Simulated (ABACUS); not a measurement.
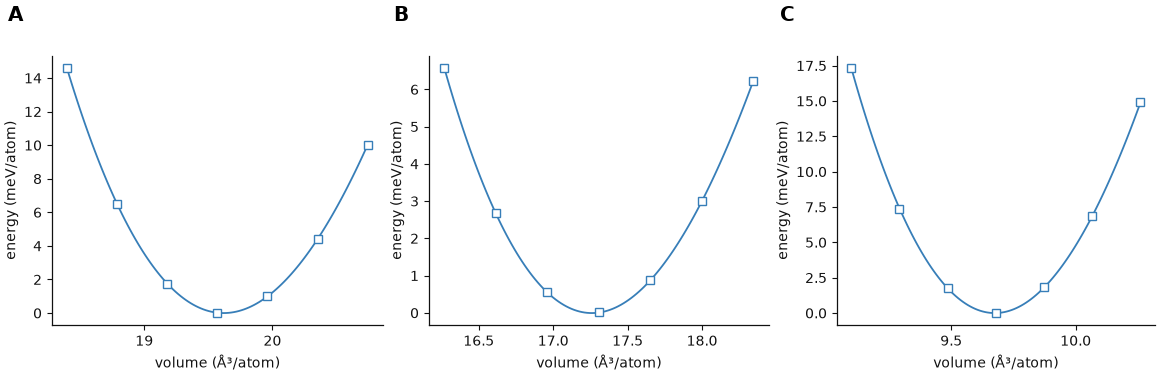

Each panel shows the energy against volume for one of these solids: KF, Pm-3m (No. 221); MgB₂, P6/mmm (No. 191); SrAlGeH, P3m1 (No. 156).

How it was computed, with ABACUS 3.10.1: DFT in plane waves or numerical atomic orbitals with pseudopotentials, no spin polarisation; energies at scaled volumes of the given cell, shape and fractions fixed, counted from the fit's minimum, third-order Birch-Murnaghan fit. Level: PBE.

Match the panels to the solids.

A is SrAlGeH (energy from 0.02 meV/atom to 14.61 meV/atom, V0 19.62 Å³/atom, B0 54.9 GPa); B is KF (energy from 0.01 meV/atom to 6.57 meV/atom, V0 17.26 Å³/atom, B0 33 GPa); C is MgB₂ (energy from 0.00 meV/atom to 17.32 meV/atom, V0 9.675 Å³/atom, B0 147 GPa).

For MgB₂, limits of the calculation: home made orbitals; the atomic fractions, and in a volume scan the shape, are frozen while scaling, which makes layered, chain and framework solids too stiff.

For SrAlGeH, limits of the calculation: the atomic fractions, and in a volume scan the shape, are frozen while scaling, which makes layered, chain and framework solids too stiff.

Timing: 24 timed runs behind this (PBE equation of state; inputs of 2 to 4 atoms) took 4 s to 2.8 min of wall time each (median 6.9 s), on 4 MPI ranks of various AMD EPYC and Intel Xeon processors. Launch command: `OMP_NUM_THREADS=1 mpirun -np 4 abacus > log`. The hosts were shared, so the times are rough.
